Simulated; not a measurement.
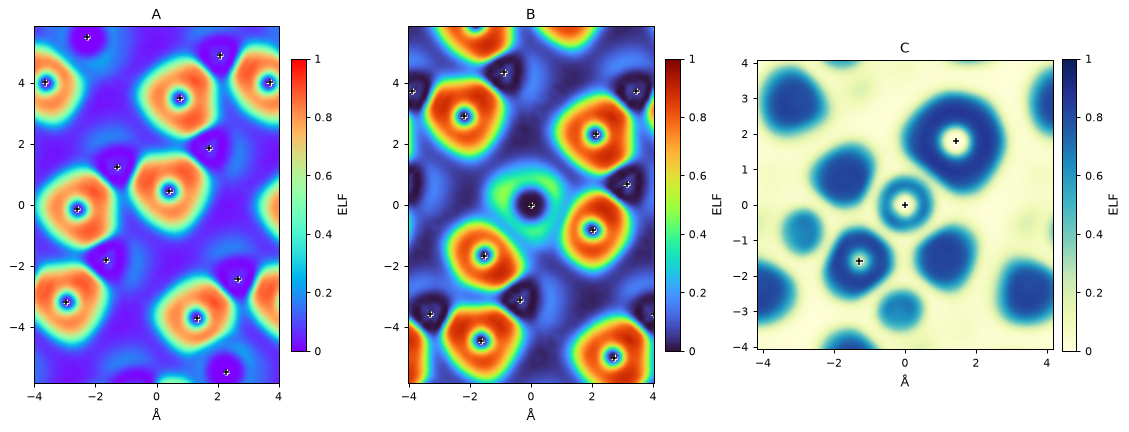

The ELF of 3 systems, each on a plane through atoms (crosses mark nuclei in the plane).

Method: DFT PBEsol, scalar-relativistic, plane waves, PAW.

System 1: Ti$_{10}$SO$_{19}$ (cell with a defect), the (100) plane of the calculation cell. Computed without spin polarisation.

System 2: Al$_{17}$PbN$_{18}$ (cell with a defect), the (101̄) plane of the calculation cell. Spin-polarised.

```xyz
36
Lattice="4.6707 2.6966 -4.9836 0.0000 -5.3932 -4.9836 -4.6707 2.6966 -4.9836" Properties=species:S:1:pos:R:3 pbc="T T T"
Pb    0.0000   -1.7977   -2.4389
Al   -1.5723    0.9234   -2.4953
Al   -1.5280    0.9000   -7.4790
Al    1.5280    0.9000   -7.4790
Al    1.5723    0.9234   -2.4953
Al   -3.1003   -1.8233   -7.4790
Al    0.0000   -1.7978   -7.5018
Al    0.0000    3.5955   -7.5286
Al    3.1003   -1.8233   -7.4790
Al    3.0764    1.8193   -4.8939
Al    1.5539   -0.9006   -9.9988
Al   -3.0764    1.8193   -4.8939
Al    0.0000    1.8012   -5.0152
Al    0.0000   -3.6372   -5.0623
Al    0.0000    1.7546   -9.8775
Al   -1.5930   -0.8780   -5.0622
Al   -1.5539   -0.9006   -9.9988
Al    1.5930   -0.8780   -5.0622
N     0.0000    3.5954  -10.1397
N     3.1019   -1.8206  -10.5816
N    -1.5707    0.9206   -5.5980
N     1.5707    0.9206   -5.5980
N    -3.1019   -1.8206  -10.5816
N     1.5311    0.9000  -10.5816
N     0.0000   -1.7977   -5.5815
N     0.0000   -1.7977  -10.5733
N    -1.5311    0.9000  -10.5816
N     2.8905    1.9266   -8.2032
N     1.5861   -0.8821  -12.9932
N    -2.8905    1.9266   -8.2032
N     0.0000    1.7641   -8.0095
N     0.0000   -3.6022   -8.0782
N     0.0000    1.5399  -13.1868
N    -1.5627   -0.8955   -8.0782
N    -1.5861   -0.8821  -12.9932
N     1.5627   -0.8955   -8.0782
```

System 3: Al$_{17}$ZnN$_{18}$ (cell charge −1, with a compensating background) (cell with a defect), the (011̄) plane of the calculation cell. 

```xyz
36
Lattice="-4.6707 -2.6966 -4.9836 0.0000 5.3932 -4.9836 4.6707 -2.6966 -4.9836" Properties=species:S:1:pos:R:3 pbc="T T T"
Zn    0.0000    3.5955   -7.4535
Al    3.1101   -1.8114   -7.4848
Al   -1.5669    0.9089  -12.4685
Al    1.5432    0.9025   -7.4848
Al   -3.1101   -1.8114   -7.4848
Al    1.5669    0.9089  -12.4685
Al    0.0000   -1.7978  -12.4888
Al    0.0000   -1.7977   -7.4934
Al   -1.5432    0.9025   -7.4848
Al    3.1158    1.7966   -9.9611
Al    1.5582   -0.8981   -4.9829
Al   -3.1158    1.7966   -9.9611
Al    0.0000    1.8000   -4.9775
Al    0.0000   -3.6012   -9.9767
Al    0.0000    1.7962   -9.9665
Al   -1.5618   -0.8960   -9.9767
Al   -1.5582   -0.8981   -4.9829
Al    1.5618   -0.8960   -9.9767
N     0.0000    3.5954   -5.4326
N     3.1138   -1.8019   -5.5833
N    -1.5604    0.9009  -10.5670
N     1.5534    0.9009   -5.5833
N    -3.1138   -1.8019   -5.5833
N     1.5604    0.9009  -10.5670
N     0.0000   -1.7978  -10.5670
N     0.0000   -1.7977   -5.5925
N    -1.5534    0.9009   -5.5833
N    -1.6391   -0.8514   -3.1244
N     1.5616   -0.8961   -8.0736
N     1.6391   -0.8514   -3.1244
N     0.0000    1.7028   -8.1081
N     0.0000    1.7854   -3.0678
N     0.0000   -3.6009   -8.0735
N     3.1031    1.8039   -8.0514
N    -1.5616   -0.8961   -8.0736
N    -3.1031    1.8039   -8.0514
```

Which map belongs to which system?

Panel A is system 3, Al$_{17}$ZnN$_{18}$: the plane holds Zn, Al and N. Al–N (1.86 Å): the ELF peaks at about 0.90 between the atoms: a shared but strongly polarised pair. Panel B is system 2, Al$_{17}$PbN$_{18}$: the plane holds Pb, Al and N. Al–N (1.86 Å): the ELF peaks at about 0.90 between the atoms, as expected for a polar covalent bond. Panel C is system 1, Ti$_{10}$SO$_{19}$: the plane holds Ti, S and O.

Cost: 3 timed runs behind this (PBEsol relaxation; inputs of 30 to 36 atoms) took 8.1 to 49 s of wall time each, on 8 threads of Arm Neoverse V1 or Arm Neoverse V2. Launch command: `dft run input.yaml --threads 8 --pin off --max-ram 16384MiB --backend cpu --events-out ev --progress --plain --runs-dir out`. The hosts were shared, so the times are rough. The program was a development build.
